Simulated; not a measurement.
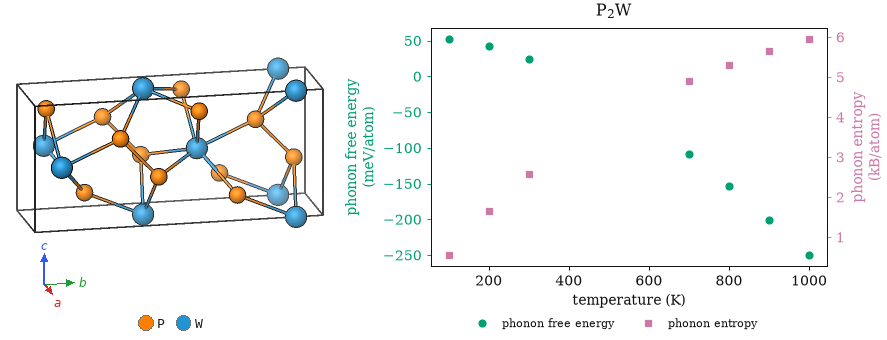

The figure shows the phonon free energy and phonon entropy against temperature for P₂W, space group Cmc2_1 (No. 36). The conventional cell is drawn beside the plot.

Structure:
```cif
data_structure
_symmetry_space_group_name_H-M 'P 1'
_symmetry_Int_Tables_number 1
_cell_length_a 5.7886
_cell_length_b 5.7886
_cell_length_c 4.9499
_cell_angle_alpha 90.000
_cell_angle_beta 90.000
_cell_angle_gamma 148.431
_cell_volume 86.83
loop_
_atom_site_label
_atom_site_type_symbol
_atom_site_fract_x
_atom_site_fract_y
_atom_site_fract_z
_atom_site_occupancy
P1 P 0.57013 0.42987 0.38273 1
P2 P 0.42987 0.57013 0.88273 1
P3 P 0.70309 0.29691 0.70068 1
P4 P 0.29691 0.70309 0.20068 1
W1 W 0.90669 0.09331 0.49960 1
W2 W 0.09331 0.90669 0.99960 1
```

Calculation: plane-wave density functional theory, PAW datasets, Gaussian smearing 0.15 eV: harmonic lattice thermodynamics at fixed volume from displacements in the supercell given; kB is Boltzmann's constant. Level: PBEsol, no spin polarisation.

- PAW set: soft_2
- wave cutoff: 420 eV
- symmetry use: detected
- k mesh of unit cell: 12×12×8
- supercell: (2, 2, 2)

The points at temperature 400 K, 500 K and 600 K are left out of the plot. What values does the calculation give there?

```
temperature (K)  phonon free energy (meV/atom)  phonon entropy (kB/atom)
            400                             -1                     3.336
            500                            -32                     3.952
            600                            -69                     4.469
```

Keep in mind: a metal or a gap under 0.1 eV, low and unstable modes depend on mesh and smearing.

Timing: the PBEsol phonon run behind this needed 34 min (wall time) on 4 threads of Intel Xeon 6975P-C (Granite Rapids), with a peak memory of 6.1 GiB. The command was `dft run input.yaml --threads 4 --pin off --max-ram 7168MiB --backend cpu --events-out ev --progress --plain --runs-dir out`. The host was shared with other jobs. The program was a development build.
